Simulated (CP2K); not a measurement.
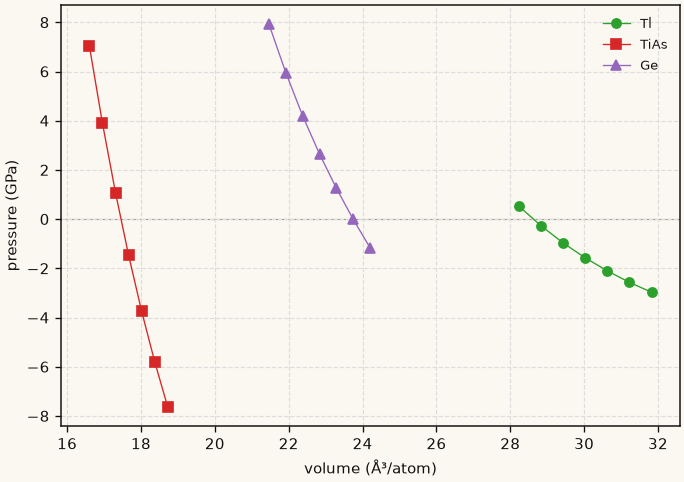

The picture above shows the pressure against volume, with one curve for each compound, for Ge, TiAs and Tl (all in space group P6_3/mmc (No. 194)).

How it was computed, with CP2K 2026.2: DFT in Gaussian orbitals with a plane-wave density, no spin polarisation; energies at scaled volumes of the given cell, shape and fractions fixed, counted from the fit's minimum, third-order Birch-Murnaghan fit. Level: PBEsol.

| setting | value |
| --- | --- |
| occupations | Fermi–Dirac |
| smearing width | 0.05 eV |
| potentials | GTH PBE with UZH TZVP basis |
| density cutoff | 6123 eV |

Settings that differ: Tl: k mesh 9×9×3; TiAs: k mesh 8×8×5; Ge: k mesh 8×8×4.

Order the curves by fitted equilibrium volume, smallest first.

Answer. TiAs 17.456, Ge 23.743, Tl 28.622 Å³/atom.

Order the curves by fitted bulk modulus, smallest first.

Answer. Tl 37.4, Ge 61.9, TiAs 126.4 GPa.

Caveats: spin-orbit coupling left out, heavy elements (Tl); the atomic fractions, and in a volume scan the shape, are frozen while scaling, which makes layered, chain and framework solids too stiff.

The computed values:

Tl:
```tsv
volume (Å³/atom)	pressure (GPa)
28.22	0.54
28.83	-0.26
29.43	-0.96
30.03	-1.57
30.63	-2.10
31.23	-2.57
31.83	-2.97
```

TiAs:
```tsv
volume (Å³/atom)	pressure (GPa)
16.60	7.02
16.96	3.89
17.31	1.07
17.66	-1.46
18.02	-3.74
18.37	-5.79
18.72	-7.63
```

Ge:
```tsv
volume (Å³/atom)	pressure (GPa)
21.46	7.93
21.92	5.96
22.38	4.20
22.83	2.65
23.29	1.26
23.75	-0.01
24.20	-1.16
```

Time and hardware: 3 timed runs behind this (PBEsol equation of state; inputs of 4 atoms) took 46 s to 6.7 min of wall time each, on 3 to 4 threads of Arm Neoverse V1 or Arm Neoverse V2. The hosts were shared, so the times are rough.
